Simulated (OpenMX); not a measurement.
**Energy of GaN along an even scaling of the cell**

System: GaN (P6₃mc, 4 atoms in the cell).
Method: Kohn-Sham DFT of a periodic cell, PBE, OpenMX 2013 PBE set, no spin polarisation (OpenMX 3.8.5).

The 7 runs differ only in the geometry, by an even scaling of the cell at fixed fractional positions. The structure derives from an entry of the Crystallography Open Database.

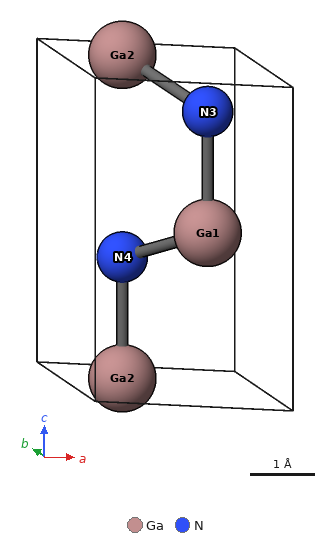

Figure 1. The structure of run 4 (ball-and-stick view of the cell of the calculation, seen slightly off an axis; atoms are numbered from 1 in the order of the input). An atom can appear more than once, as a periodic image.

**Input of run 4**
```
System.CurrrentDirectory             ./
System.Name                          GaN
DATA.PATH                            ./DFT_DATA13
level.of.stdout                      1
level.of.fileout                     0
Species.Number                       2
<Definition.of.Atomic.Species
  Ga  Ga7.0-s3p2d2           Ga_PBE13
  N   N6.0-s2p2d1            N_PBE13
Definition.of.Atomic.Species>

Atoms.Number                         4
Atoms.SpeciesAndCoordinates.Unit     FRAC
<Atoms.SpeciesAndCoordinates
    1  Ga    0.6666666667    0.3333333333    0.5000000000   6.500  6.500
    2  Ga    0.3333333333    0.6666666667    0.0000000000   6.500  6.500
    3  N     0.6666666667    0.3333333333    0.8750000000   2.500  2.500
    4  N     0.3333333333    0.6666666667    0.3750000000   2.500  2.500
Atoms.SpeciesAndCoordinates>

Atoms.UnitVectors.Unit               Ang
<Atoms.UnitVectors
     3.1800000000    0.0000000000    0.0000000000
    -1.5900000000    2.7539607840    0.0000000000
     0.0000000000    0.0000000000    5.1660000000
Atoms.UnitVectors>

scf.XcType                           GGA-PBE
scf.SpinPolarization                 off
scf.ElectronicTemperature            580.226
scf.energycutoff                     500.0
scf.maxIter                          100
scf.EigenvalueSolver                 band
scf.Kgrid                            11 11 5
scf.Mixing.Type                      rmm-diisk
scf.Init.Mixing.Weight               0.05
scf.Min.Mixing.Weight                0.001
scf.Max.Mixing.Weight                0.3
scf.Mixing.History                   25
scf.Mixing.StartPulay                8
scf.criterion                        1.0e-8
MD.Type                              nomd
```

Command:
```bash
openmx GaN.dat -nt 1 > GaN.std
```

Run 6 has the same physical settings and fractional positions; its lattice vectors (Å) are:
```
   3.221847    0.000000    0.000000
  -1.610923    2.790201    0.000000
   0.000000    0.000000    5.233981
```

**Results, with one run withheld**

| run | volume per atom (Å³) | free energy per atom, from the lowest run given (meV) | gap on the mesh (eV) |
| --- | --- | --- | --- |
| 1 | 10.632 | 82.50 | 2.85 |
| 2 | 10.858 | 53.39 | 2.70 |
| 3 | 11.084 | 31.18 | 2.55 |
| 4 | 11.310 | 15.38 | 2.40 |
| 5 | 11.537 | 5.42 | 2.25 |
| 6 | 11.763 | ? | ? |
| 7 | 11.989 | 0.00 | 1.97 |

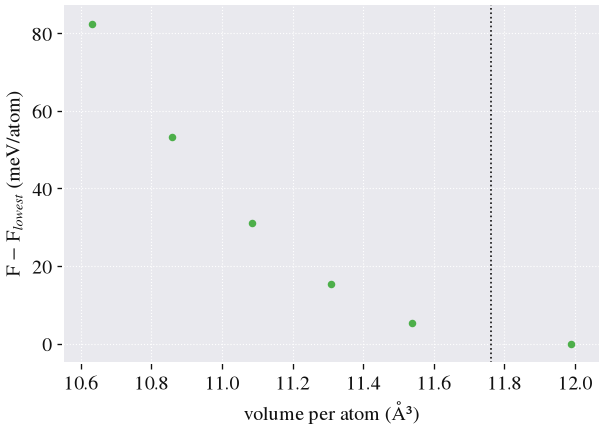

Figure 2. Free energy per atom of the runs given; the dotted line marks run 6.

Fit the runs given and predict run 6.

A cubic polynomial in V^(−2/3) (the Birch–Murnaghan form), fitted to the 6 runs given, misses them by at most 0.07 meV per atom. With x = V^(−2/3) − 0.19952 Å⁻², it reads F = 20.964 + 5637.5 x + 3.7808e+05 x² + 7.0057e+05 x³ (meV per atom). At run 6 it gives 0.40 meV per atom, and the run itself gives 0.43. The fit has its minimum at 11.895 Å³ per atom, where V d²F/dV² gives 160 GPa. Cell shape and fractional positions are held, so this is the stiffness under even scaling; the relaxed bulk modulus wasn't computed. The gap on the mesh goes, without turning, from 2.85 eV in run 1 to 1.97 eV in run 7; run 6 has 2.11 eV. These are gaps of this functional on this mesh, which can miss the band edges; they aren't the measured gap.

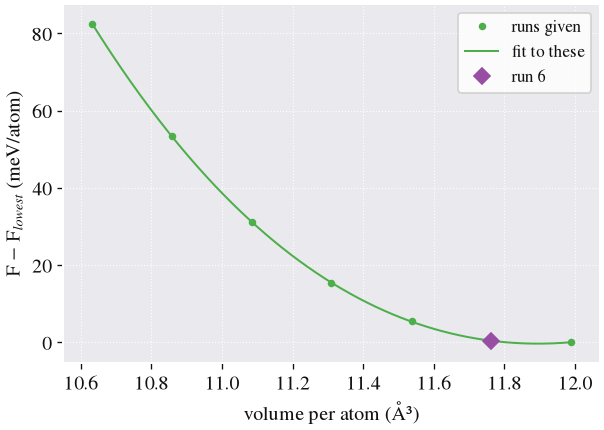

Figure 3. The fit and the withheld run.

**Some lines of the output (run 6)**
```
[...]
  Cell_Volume =    317.518562783697 (Bohr^3)
        Total energy (Hartree) at MD = 1
   kloop=0
   kloop=1
   kloop=302
```

Notes: Points of doubt noted for this run: few d functions beyond semicore. With a small basis of atomic orbitals these values can differ much from converged plane-wave results.

Cost: 7 timed runs behind this (PBE single point; inputs of 4 atoms) took 2.6 to 4.7 min of wall time each (median 2.9 min), on one thread of Arm Neoverse V2 or Intel Xeon Platinum 8488C (Sapphire Rapids). The hosts were shared with other jobs.
